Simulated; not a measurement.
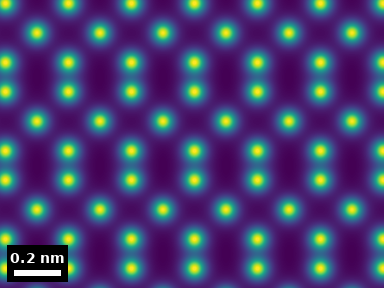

An image along [100] of one of the structures below (computed or model cells, partly hypothetical, each in its standard cell). Simulated as the projected potential of neutral atoms (B = 0.5 Å²) blurred by a 0.50 Å probe, the thin-sample limit of integrated differential phase contrast.

A. Ir
Space group P6/mmm (No. 191). a = 4.348 Å, b = 4.348 Å, c = 2.684 Å, α = 90.00°, β = 90.00°, γ = 120.00°
| atom | site | symmetry | x | y | z |
| --- | --- | --- | --- | --- | --- |
| Ir | 1a | 6/mmm | 0.0000 | 0.0000 | 0.0000 |
| Ir | 2d | -6m2 | 0.3333 | 0.6667 | 0.5000 |

B. Ir
Space group Fm-3m (No. 225). a = 3.845 Å, b = 3.845 Å, c = 3.845 Å, α = 90.00°, β = 90.00°, γ = 90.00°
```tsv
atom	site	symmetry	x	y	z
Ir	4a	m-3m	0.0000	0.0000	0.0000
```

C. Ir
Space group Pm-3m (No. 221). a = 2.553 Å, b = 2.553 Å, c = 2.553 Å, α = 90.00°, β = 90.00°, γ = 90.00°
```json
{"atom": "Ir", "site": "1a", "symmetry": "m-3m", "x": "0.0000", "y": "0.0000", "z": "0.0000"}
```

D. Ir
Space group P6_3/mmc (No. 194). a = 2.760 Å, b = 2.760 Å, c = 4.475 Å, α = 90.00°, β = 90.00°, γ = 120.00°
| atom | site | symmetry | x | y | z |
| --- | --- | --- | --- | --- | --- |
| Ir | 2c | -6m2 | 0.3333 | 0.6667 | 0.2500 |

Q: Which of them gives this image?

A, Ir. Along [100] the projected cells are A 2.68 × 3.77 Å, 90°; B 1.92 × 1.92 Å, 90°; C 2.55 × 2.55 Å, 90°; D 2.39 × 4.48 Å, 90°. The image repeats as A does.

Structure A: the input geometry of an electronic-structure calculation (not necessarily at equilibrium); the starting structure was generated, so it need not be a known form of this composition.

Run times: 4 timed runs behind this needed 5.9 to 68 s of wall time each, on 2 to 4 threads of various Arm Neoverse and Intel Xeon processors (where recorded). Launch command of the longest: `dft run input.yaml --threads 2 --pin off --max-ram 6144MiB --backend cpu --events-out ev --progress --plain --runs-dir out`. Some hosts were shared, and the program was a development build.
